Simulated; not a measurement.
System: CoO, space group R-3m (No. 166).

Structure:
```xyz
2
Lattice="1.5055 0.8692 2.4399 -1.5055 0.8692 2.4399 0.0000 -1.7384 2.4399" Properties=species:S:1:pos:R:3 pbc="T T T"
Co    0.0000    0.0000    0.0000
O     0.0000    0.0000    3.6599
```

Method: all atoms of one element of a crystal moved along a line, all else fixed, by plane-wave density functional theory with PAW datasets, free energies less that of the undisturbed cell, pressure positive in compression; scalar-relativistic. Level: PBEsol, collinear spin.

wave cutoff 420 eV; k mesh 18×18×18; occupations Gaussian; smearing width 0.15 eV; k shift (0, 0, 0) (mesh steps); start as given; moved element O; direction (1, 0, 0) (Cartesian unit vector).

Predict the energy change, force along the direction (sum over moved atoms), pressure and total moment against displacement. The displacement takes the values −0.100, −0.050, 0.000, 0.075 Å.

The energy change is 0.0016 eV/cell at displacement −0.100 Å and 0.0007 eV/cell at 0.075 Å; the lowest computed point is at displacement 0.000 Å (0.0000 eV/cell), and no other minimum shows among the points. The force along the direction (sum over moved atoms) falls from 0.0476 eV/Å at displacement −0.100 Å to −0.0260 eV/Å at 0.075 Å, and changes sign near 0.000 Å. The pressure goes from −8.282 GPa at displacement −0.100 Å to −8.628 GPa at 0.075 Å, not monotonically, with a low of −9.091 GPa at 0.000 Å. The total moment goes from 2.943 μB/cell at displacement −0.100 Å to 2.939 μB/cell at 0.075 Å, not monotonically, with a low of 2.932 μB/cell at 0.000 Å.

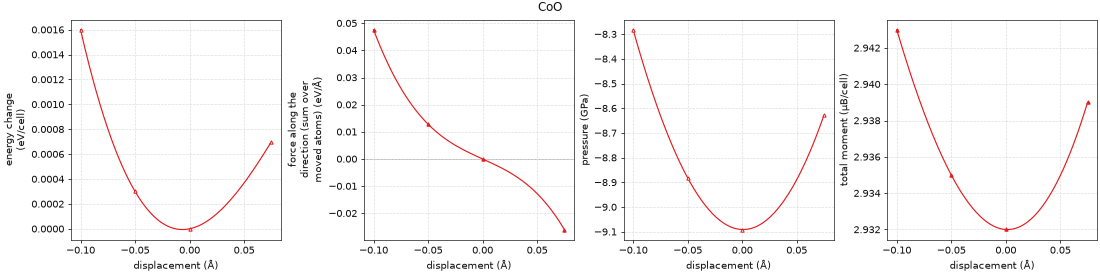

Caveats: reference crystal is not relaxed; state may not be the lowest.

Timing: 4 of the runs behind this (PBEsol single point; inputs of 2 atoms) took 32 s to 2.5 min of wall time each, on one thread of AMD EPYC 7R43 (Zen 3). Launch command: `dft run input.yaml --threads 1 --pin off --max-ram 2560MiB --backend cpu --events-out ev --progress --plain --runs-dir out`. The hosts were shared, and the program was a development build.
